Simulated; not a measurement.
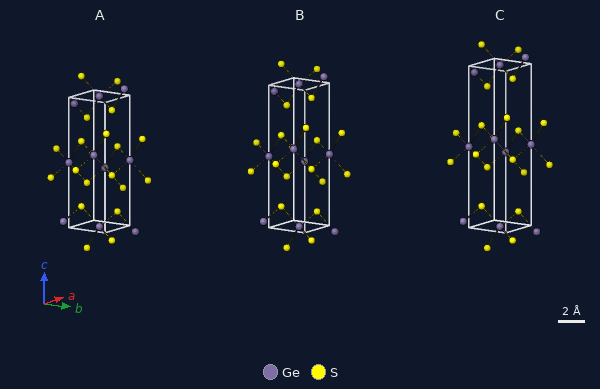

3 geometries from one relaxation of solid GeS2 (set up in P4_2/nmc), in shuffled order. The picture is a ball-and-stick view of the cell of the calculation, seen from a free direction.

Case: relaxed under LDA.

These are results of an electronic-structure code, DFT LDA, scalar-relativistic, plane waves, PAW, not measurements. (plane-wave cutoff 420 eV; k-point mesh 8 × 8 × 2; occupations fixed; no spin polarisation; cell and atoms relaxed; force threshold 0.001 eV/Å; at most 60 steps)

**Order the frames from highest to lowest energy.**

C, B, A. They are steps 0, 3, 11, at +54.4 meV per atom, +11.8 meV per atom relative to the last. The largest moves relative to the cell, 0.27 Å, are those of S atoms. Ge stays in place. Cell: a = b 3.516 → 3.449 Å (−1.9 %), c 12.988 → 10.463 Å (−19.4 %). Volume −22.5 %. Near-neighbour distances that change, for instance: Ge–S 2.262 → 2.230 Å. The space group stays P4_2/nmc (No. 137). The energy falls by 54.4 meV per atom in 9 accepted moves (11 points after the start). The largest force component goes from 0.37 to 0.00021 eV/Å. Pressure: −3.49 GPa at the start and 0.01 GPa at the end. The SCF was repeated twice at an unchanged geometry on a basis and grid sized afresh for the cell, which shifted the energy by 0.6 meV per atom at most.

The LDA cell relaxation behind this (6 atoms in its input) needed 56 s (wall time) on 2 threads of Intel Xeon Platinum 8488C (Sapphire Rapids), with a peak memory of 0.5 GiB. Launch command: `dft run input.yaml --threads 2 --pin off --max-ram 7168MiB --backend cpu --events-out ev --progress --plain --runs-dir out`. The host was shared, so the time is rough. The program was a development build.
